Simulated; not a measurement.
System: Ga3Se.

The calculation's input:

```
crystal:
  lattice:
    - [4.3236103157, 0.0, 0.0]
    - [0.0, 4.3236103157, 0.0]
    - [0.0, 0.0, 8.6472206315]
  atoms:
    - { symbol: Ga, position: [0.0, 0.5, 0.25] }
    - { symbol: Ga, position: [0.0, 0.5, 0.75] }
    - { symbol: Ga, position: [0.5, 0.0, 0.25] }
    - { symbol: Ga, position: [0.5, 0.0, 0.75] }
    - { symbol: Ga, position: [0.5367977255, 0.5367977255, 0.0] }
    - { symbol: Ga, position: [0.4632022745, 0.4632022745, 0.5] }
    - { symbol: Se, position: [0.0232171505, 0.0232171505, 0.0] }
    - { symbol: Se, position: [-0.0232171505, -0.0232171505, 0.5] }
basis:
  ecutwfc: 420
kpoints:
  mp_grid: { grid: [12, 12, 6] }
hamiltonian:
  xc: pbe
  dispersion: d3bj
scf:
  occupations: { method: gaussian, width: 0.15 }
output:
  forces: true
  stress: true
  eigenvalues: true
  write_density: true
  write_potential: true
  elf: true
  volumetric_format: npy
```

Command:

```sh
dft run input.yaml --threads 2 --pin off --max-ram 5120MiB --backend cpu --events-out ev --progress --plain --runs-dir out
```

Below, planes, directions and counts refer to the conventional cell (a = 6.11 Å, b = 6.11 Å, c = 8.65 Å, α = 90.00°, β = 90.00°, γ = 90.00°).

Space group Cmcm; a cell that goes back to a database of computed crystals (as listed there, or changed since), not necessarily the ambient phase.

Level of theory: DFT PBE+D3(BJ), scalar-relativistic, plane waves, PAW.

Question: Predict the valence pseudo-density and electron localisation function between the atoms.

Answer: Ga–Se (2.99 Å): ρ at the midpoint is about 0.19 e/Å³; the ELF is about 0.30 at the midpoint.
Ga–Se (3.13 Å): ρ at the midpoint is about 0.15 e/Å³; the ELF is about 0.25 at the midpoint.

Question: Does the calculation make it a metal, or give it a gap?

Answer: It is gapless in this calculation (a metal or semimetal).

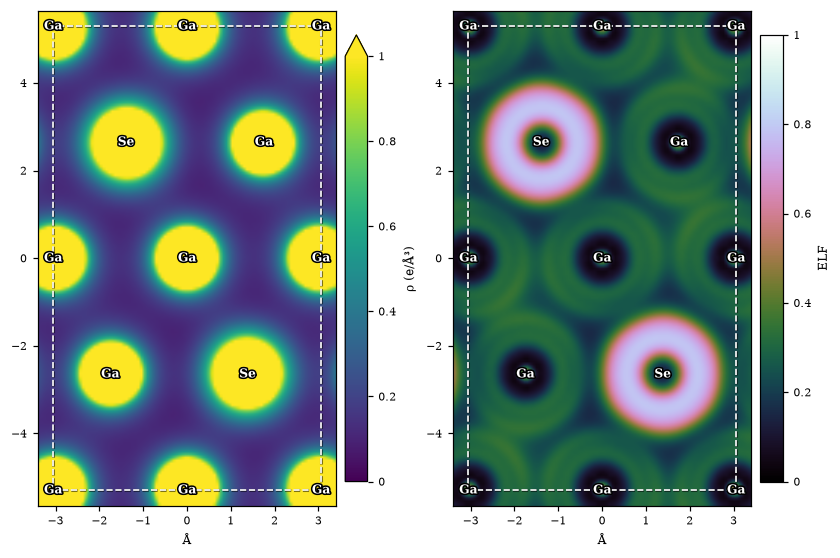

Computed valence pseudo-density and electron localisation function on the (101̄) plane of the conventional cell, in this order. 

Time and hardware: the PBE+D3(BJ) single point behind this (8 atoms in its input) took 30 s on 2 threads of Intel Xeon 6975P-C (Granite Rapids), with a peak memory of 1.4 GiB. The host was shared, and the program was a development build.
